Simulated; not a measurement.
## Run report: Ti3AlN, geometry relaxation (part 1 of 2)

The run: geometry relaxation of Ti3AlN (5 atoms in the cell). Method and program: DFT PBE, scalar-relativistic, plane waves, PAW, no spin polarisation.

The structure derives from a Materials Project entry. It belongs to a series of runs on one base structure; here: relaxed at 5 GPa. Figures and captions count atoms from 1; the log counts them from 0 in places.

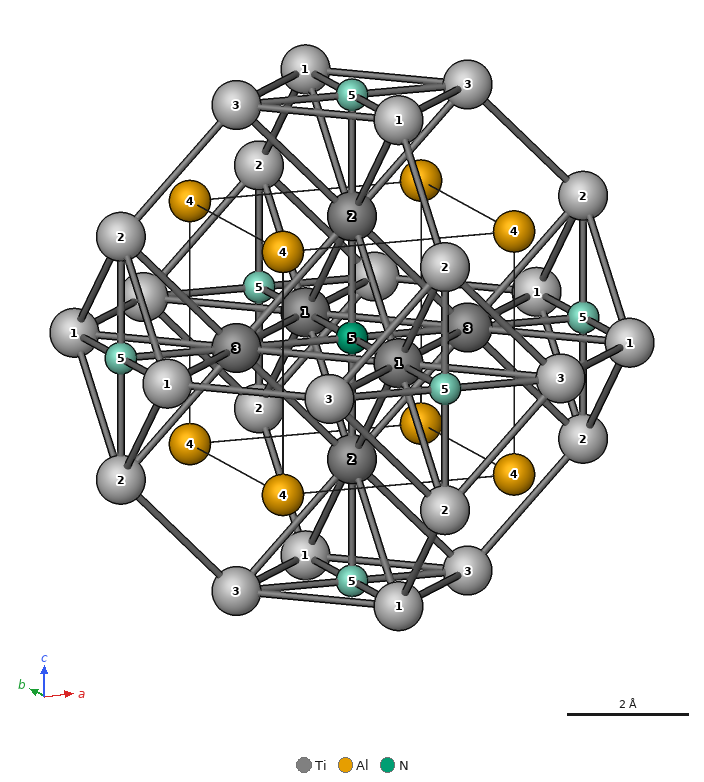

*The structure as given in the input (ball-and-stick view of the cell of the calculation, seen slightly off an axis; neighbours outside the cell are drawn fainter; atoms are numbered from 1 in the order of the input).*

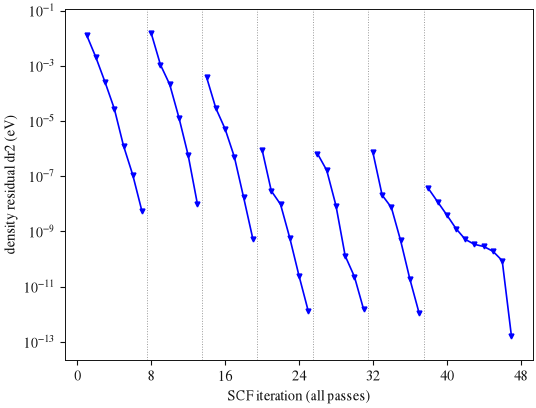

*Convergence of the self-consistent field: density residual dr2 against the SCF iteration. The dotted lines part the SCF passes of the relaxation: geometry steps, rejected trials and re-solves on a re-selected basis.*

The 7 passes take 6 to 10 iterations each, 47 in all.

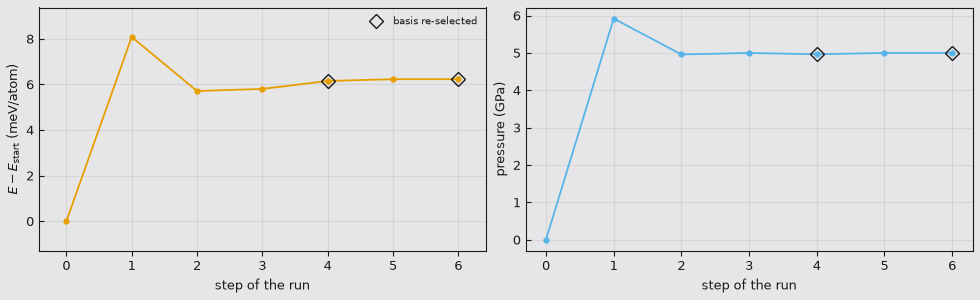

*Progress of the relaxation, step by step (the first geometry is step 0 here and step 1 in the log).*

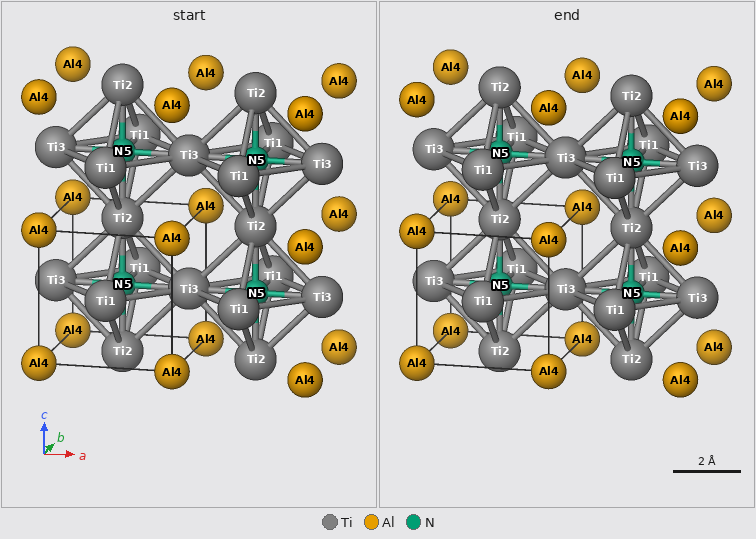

*Before (left) and after (right) the relaxation, at one scale (ball-and-stick view of the cell of the calculation, repeated 2 × 1 × 2, seen slightly off an axis).*

The atoms keep their places relative to the cell (all moves are under 0.005 Å). The volume changes by −2.9 %, with a = b = c 4.131 → 4.090 Å (−1.0 %). Distances before and after: Ti1–Ti2 2.921 → 2.892 Å, Ti1–N5 2.065 → 2.045 Å. The space group stays Pm-3m (No. 221). After 4 geometry steps the energy has risen by 6.2 meV per atom. With the target pressure of 5 GPa, the enthalpy E + pV changes by −6.6 meV per atom. All forces vanish by symmetry, so only the cell relaxes. Pressure: 0.00 GPa at the start and 5.00 GPa at the end. 1 further SCF at an unchanged geometry re-selected the plane-wave basis for the new cell. The energy change given includes the shifts at the re-selections in mid-walk, which come without any move. A last SCF at the same geometry on a re-selected plane-wave basis shifts the energy by next to nothing (0.0 meV per atom). (Atoms are counted from 1 in the order of the input.)

The input and output of the run follow.

### Input file
```yaml
crystal:
  lattice:
    - [4.130889354, 0.0, 0.0]
    - [0.0, 4.130889354, 0.0]
    - [0.0, 0.0, 4.130889354]
  atoms:
    - { symbol: Ti, position: [0.5, 0.0, 0.5] }
    - { symbol: Ti, position: [0.5, 0.5, 0.0] }
    - { symbol: Ti, position: [0.0, 0.5, 0.5] }
    - { symbol: Al, position: [0.0, 0.0, 0.0] }
    - { symbol: "N", position: [0.5, 0.5, 0.5] }
basis:
  ecutwfc: 420
kpoints:
  mp_grid: { grid: [10, 10, 10] }
hamiltonian:
  xc: pbe
scf:
  occupations: { method: fermi_dirac, width: 0.15 }
output:
  forces: true
  stress: true
  eigenvalues: true
relax:
  adjacent_minimum: "off"
  f_tol: 0.001
  max_steps: 60
  cell: { stress_tol: 0.02, p_target: 5.0 }
```

Command:
```bash
dft run input.yaml --threads 2 --pin off --max-ram 7168MiB --backend cpu --events-out ev --progress --plain --runs-dir out
```

### Log
```
band count auto-derived: 28 (N_el = 44.0; filled up to band 22; 27 by the electrons, moments and atoms)
Engine: dft, x86_64-unknown-linux-gnu
Pseudopotentials: kind: paw
Pseudopotential: Ti, paw, valence charge 12, recommended cutoff 420 eV (normal), Ti.paw
Pseudopotential: Al, paw, valence charge 3, recommended cutoff 420 eV (normal), Al.paw
Pseudopotential: N, paw, valence charge 5, recommended cutoff 420 eV (normal), N.paw
Functional definition: PBE
  parameter kappa = 0.804
  parameter beta = 0.06672455060314922
  exchange = pbe_x(kappa = kappa, mu = beta*pi^2/3)
  correlation = pbe_c(beta = beta)
Crystal: 5 atoms, lattice volume = 70.491 Å³
Basis set: ecut = 420 eV, 1357 PW (Γ), exchange–correlation on 60×60×60 points (8 copies of the dense FFT grid, shifted against one another)
Bands: 28, of which v1, the nominal top of the filled ones, is band 22 counted from 1 (21 counted from 0)
Symmetry: 48 space group operations
Space group: Pm-3m (ITA 221), of the structure as read, at distance tolerance 4.1e-5 Å
k-points: 56 of 1000
Non-local potential: Ti, projectors of the file, l = 0: 3, l = 1: 2, l = 2: 3, l = 3: 1
Non-local potential: Al, projectors of the file, l = 0: 2, l = 1: 2, l = 2: 1
Non-local potential: N, projectors of the file, l = 0: 2, l = 1: 2, l = 2: 1
PAW form: soft (Blöchl's): semilocal exchange-correlation on the pseudo side does not see the compensation charge
PAW one-centre angular grid: Ti, 590 points (default); XC on 64 Gauss nodes
PAW one-centre angular grid: Al, 110 points (default); XC on 64 Gauss nodes
PAW one-centre angular grid: N, 110 points (default); XC on 64 Gauss nodes
Initial density: superposition of atomic densities (neutral atoms: chi_scale 0, normalization atom), corrected by the library's trained network
Initial wavefunctions: pseudopotential atomic-orbital guess
Functional: x = pbe(κ = 0.804, μ = 0.2195149727645171), c = pbe(β = 0.06672455060314922)
SCF iter   1: F=—  HF=-8425.425973 eV  |F-HF|=—  |Δ(HF+E_count)|=         —  Δρ=4.87e-3  dr2=1.32e-2  ethr=1.77e-3  ⟨swp⟩=4.7  Hψ=6345  notcnv=0
preconditioner: auto → Kerker (q_TF=auto, 2.522 Å⁻¹)  [metal: Δε(μ)=0.022 eV  Ē_g=5.661 eV  σ=0.150 eV  W_gap=0.04  n_scr=18 (ndim 8)  ℏωp=19.8 eV  f_vac=0.000  D(μ)=4.68/eV (n_scr^D=56)]
SCF iter   2: F=—  HF=-8425.422126 eV  |F-HF|=—  |Δ(HF+E_count)|=   3.85e-3  Δρ=1.92e-3  dr2=2.06e-3  ethr=2.99e-5  ⟨swp⟩=2.7  Hψ=3020  notcnv=0
SCF iter   3: F=—  HF=-8425.421672 eV  |F-HF|=—  |Δ(HF+E_count)|=   4.54e-4  Δρ=6.01e-4  dr2=2.57e-4  ethr=4.68e-6  ⟨swp⟩=2.7  Hψ=2633  notcnv=0
SCF iter   4: F=—  HF=-8425.421631 eV  |F-HF|=—  |Δ(HF+E_count)|=   4.09e-5  Δρ=1.74e-4  dr2=2.82e-5  ethr=5.84e-7  ⟨swp⟩=2.1  Hψ=1894  notcnv=0
SCF iter   5: F=—  HF=-8425.421448 eV  |F-HF|=—  |Δ(HF+E_count)|=   1.83e-4  Δρ=4.25e-5  dr2=1.27e-6  ethr=6.40e-8  ⟨swp⟩=2.0  Hψ=1993  notcnv=0
SCF iter   6: F=—  HF=-8425.421448 eV  |F-HF|=—  |Δ(HF+E_count)|=   2.32e-7  Δρ=1.48e-5  dr2=1.12e-7  ethr=2.89e-9  ⟨swp⟩=2.0  Hψ=2156  notcnv=0
SCF iter   7: F=-8425.421448 eV  HF=-8425.421448 eV  |F-HF|=1.24e-9  |Δ(HF+E_count)|=   3.13e-8  Δρ=3.20e-6  dr2=5.37e-9  ethr=2.27e-10  ⟨swp⟩=4.9  Hψ=5531  notcnv=0
SCF 1 converged in 7 iterations: F = -8425.421448 eV  dr2 = 5.37e-9
  greatest PAW one-centre occupation: 0.999 electrons in one spin orbital (limit 2), on the Ti atom at site 2 (counted from 0), in its partial waves of l = 0
relax step   1: F+E_penalty+E_count = -8425.42144754 eV  Δ(F+E_penalty+E_count) = +0.000e0 eV  max|allowed force component| = 2.829e-29 eV/Å  Δτ_max = 0.0000 Å  P = +0.004 GPa  Ω = 70.491 Å³  (7 SCF iters, dr2 threshold 1.00e-7 eV, accepted)
Crystal: 5 atoms, lattice volume = 68.111 Å³
Initial density: handed on by an earlier stage of this run
Initial wavefunctions: those handed on with the density
iter 1 solved again at ethr=3.27e-5 eV; its pass at ethr=3.10e-3 eV (dr2=1.44e-2 eV) is discarded
SCF iter   1: F=—  HF=-8425.384442 eV  |F-HF|=—  |Δ(HF+E_count)|=         —  Δρ=4.18e-3  dr2=1.51e-2  ethr=3.27e-5  ⟨swp⟩=1.0  Hψ=8583  notcnv=0
preconditioner: auto → Kerker (q_TF=auto, 2.537 Å⁻¹)  [metal: Δε(μ)=0.021 eV  Ē_g=5.840 eV  σ=0.150 eV  W_gap=0.03  n_scr=18 (ndim 8)  ℏωp=20.1 eV  f_vac=0.000  D(μ)=4.47/eV (n_scr^D=56)]
SCF iter   2: F=—  HF=-8425.381400 eV  |F-HF|=—  |Δ(HF+E_count)|=   3.04e-3  Δρ=9.06e-4  dr2=1.09e-3  ethr=3.27e-5  ⟨swp⟩=2.0  Hψ=1915  notcnv=0
SCF iter   3: F=—  HF=-8425.381223 eV  |F-HF|=—  |Δ(HF+E_count)|=   1.77e-4  Δρ=4.16e-4  dr2=2.12e-4  ethr=2.49e-6  ⟨swp⟩=2.0  Hψ=1872  notcnv=0
SCF iter   4: F=—  HF=-8425.381044 eV  |F-HF|=—  |Δ(HF+E_count)|=   1.79e-4  Δρ=9.64e-5  dr2=1.33e-5  ethr=4.82e-7  ⟨swp⟩=2.0  Hψ=1990  notcnv=0
SCF iter   5: F=—  HF=-8425.381040 eV  |F-HF|=—  |Δ(HF+E_count)|=   4.27e-6  Δρ=3.45e-5  dr2=5.75e-7  ethr=3.03e-8  ⟨swp⟩=2.0  Hψ=2076  notcnv=0
SCF iter   6: F=-8425.381040 eV  HF=-8425.381040 eV  |F-HF|=2.44e-9  |Δ(HF+E_count)|=   5.90e-8  Δρ=4.29e-6  dr2=9.89e-9  ethr=1.14e-9  ⟨swp⟩=5.5  Hψ=6175  notcnv=0
SCF 2 converged in 6 iterations: F = -8425.381040 eV  dr2 = 9.89e-9
relax step   2: F+E_penalty+E_count = -8425.38103994 eV  Δ(F+E_penalty+E_count) = +4.041e-2 eV  max|allowed force component| = 3.098e-29 eV/Å  Δτ_max = 0.0000 Å  P = +5.920 GPa  Ω = 68.111 Å³  energy of the carried Pulay correction = +2.322e-3 eV  (6 SCF iters, dr2 threshold 5.00e-7 eV, accepted)
Crystal: 5 atoms, lattice volume = 68.471 Å³
iter 1 solved again at ethr=9.05e-7 eV; its pass at ethr=3.10e-3 eV (dr2=3.98e-4 eV) is discarded
SCF iter   1: F=—  HF=-8425.393097 eV  |F-HF|=—  |Δ(HF+E_count)|=         —  Δρ=6.61e-4  dr2=3.80e-4  ethr=9.05e-7  ⟨swp⟩=2.7  Hψ=8533  notcnv=0
preconditioner: auto → Kerker (q_TF=auto, 2.534 Å⁻¹)  [metal: Δε(μ)=0.023 eV  Ē_g=5.778 eV  σ=0.150 eV  W_gap=0.04  n_scr=18 (ndim 8)  ℏωp=20.1 eV  f_vac=0.000  D(μ)=4.51/eV (n_scr^D=56)]
SCF iter   2: F=—  HF=-8425.392892 eV  |F-HF|=—  |Δ(HF+E_count)|=   2.05e-4  Δρ=1.47e-4  dr2=2.89e-5  ethr=8.64e-7  ⟨swp⟩=2.0  Hψ=1893  notcnv=0
SCF iter   3: F=—  HF=-8425.392887 eV  |F-HF|=—  |Δ(HF+E_count)|=   4.87e-6  Δρ=6.47e-5  dr2=5.17e-6  ethr=6.57e-8  ⟨swp⟩=2.0  Hψ=1881  notcnv=0
SCF iter   4: F=—  HF=-8425.392886 eV  |F-HF|=—  |Δ(HF+E_count)|=   1.43e-6  Δρ=1.95e-5  dr2=5.05e-7  ethr=1.18e-8  ⟨swp⟩=2.0  Hψ=1962  notcnv=0
iter 5 did not close the SCF: its close was put off for the readings that it lacked (scf_convergence_deferred on its scf_iter line)
SCF iter   5: F=-8425.392886 eV  HF=-8425.392886 eV  |F-HF|=6.02e-9  |Δ(HF+E_count)|=   1.65e-7  Δρ=5.67e-6  dr2=1.74e-8  ethr=1.15e-9  ⟨swp⟩=2.0  Hψ=2065  notcnv=0
SCF iter   6: F=-8425.392886 eV  HF=-8425.392886 eV  |F-HF|=2.86e-10  |Δ(HF+E_count)|=  6.40e-10  Δρ=1.02e-6  dr2=5.46e-10  ethr=3.95e-11  ⟨swp⟩=1.1  Hψ=5172  notcnv=0
SCF 3 converged in 6 iterations: F = -8425.392886 eV  dr2 = 5.46e-10
relax step   3: F+E_penalty+E_count = -8425.39288587 eV  Δ(F+E_penalty+E_count) = -1.185e-2 eV  max|allowed force component| = 6.532e-29 eV/Å  Δτ_max = 0.0000 Å  P = +4.960 GPa  Ω = 68.471 Å³  energy of the carried Pulay correction = +1.966e-3 eV  (6 SCF iters, dr2 threshold 5.00e-7 eV, accepted)
Crystal: 5 atoms, lattice volume = 68.456 Å³
iter 1 solved again at ethr=2.30e-9 eV; its pass at ethr=3.10e-3 eV (dr2=1.01e-6 eV) is discarded
SCF iter   1: F=—  HF=-8425.392559 eV  |F-HF|=—  |Δ(HF+E_count)|=         —  Δρ=3.27e-5  dr2=9.26e-7  ethr=2.30e-9  ⟨swp⟩=2.9  Hψ=8627  notcnv=0
preconditioner: auto → Kerker (q_TF=auto, 2.535 Å⁻¹)  [metal: Δε(μ)=0.023 eV  Ē_g=5.785 eV  σ=0.150 eV  W_gap=0.04  n_scr=18 (ndim 8)  ℏωp=20.1 eV  f_vac=0.000  D(μ)=4.50/eV (n_scr^D=56)]
SCF iter   2: F=—  HF=-8425.392430 eV  |F-HF|=—  |Δ(HF+E_count)|=   1.30e-4  Δρ=6.35e-6  dr2=2.95e-8  ethr=2.10e-9  ⟨swp⟩=2.4  Hψ=2957  notcnv=0
SCF iter   3: F=—  HF=-8425.392430 eV  |F-HF|=—  |Δ(HF+E_count)|=  4.15e-10  Δρ=3.43e-6  dr2=9.64e-9  ethr=6.70e-11  ⟨swp⟩=1.9  Hψ=1721  notcnv=0
iter 4 did not close the SCF: its close was put off for the readings that it lacked (scf_convergence_deferred on its scf_iter line)
SCF iter   4: F=-8425.392430 eV  HF=-8425.392430 eV  |F-HF|=4.58e-10  |Δ(HF+E_count)|=   1.43e-9  Δρ=6.20e-7  dr2=5.86e-10  ethr=2.19e-11  ⟨swp⟩=2.1  Hψ=1989  notcnv=0
iter 5 did not close the SCF: its close was put off for the readings that it lacked (scf_convergence_deferred on its scf_iter line)
SCF iter   5: F=-8425.392430 eV  HF=-8425.392430 eV  |F-HF|=7.28e-12  |Δ(HF+E_count)|=  1.75e-10  Δρ=2.45e-7  dr2=2.49e-11  ethr=1.33e-12  ⟨swp⟩=2.0  Hψ=2084  notcnv=0
SCF iter   6: F=-8425.392430 eV  HF=-8425.392430 eV  |F-HF|=0.00e0  |Δ(HF+E_count)|=  1.82e-12  Δρ=6.56e-8  dr2=1.32e-12  ethr=1.00e-12  ⟨swp⟩=1.9  Hψ=3601  notcnv=0
SCF 4 converged in 6 iterations: F = -8425.392430 eV  dr2 = 1.32e-12
relax step   4: F+E_penalty+E_count = -8425.39242966 eV  Δ(F+E_penalty+E_count) = +4.562e-4 eV  max|allowed force component| = 4.497e-30 eV/Å  Δτ_max = 0.0000 Å  P = +5.000 GPa  Ω = 68.456 Å³  energy of the carried Pulay correction = +1.981e-3 eV  (6 SCF iters, dr2 threshold 4.06e-9 eV, accepted)
Initial wavefunctions: pseudopotential atomic-orbital guess (no wavefunctions were taken with the density)
iter 1 solved again at ethr=1.35e-8 eV; its pass at ethr=3.10e-3 eV (dr2=5.94e-6 eV) is discarded
```

Timing: the PBE cell relaxation behind this (5 atoms in its input) took 13 s of wall time on 2 threads of Intel Xeon 6975P-C (Granite Rapids), with a peak memory of 0.45 GiB. The host was shared with other jobs. The program was a development build.
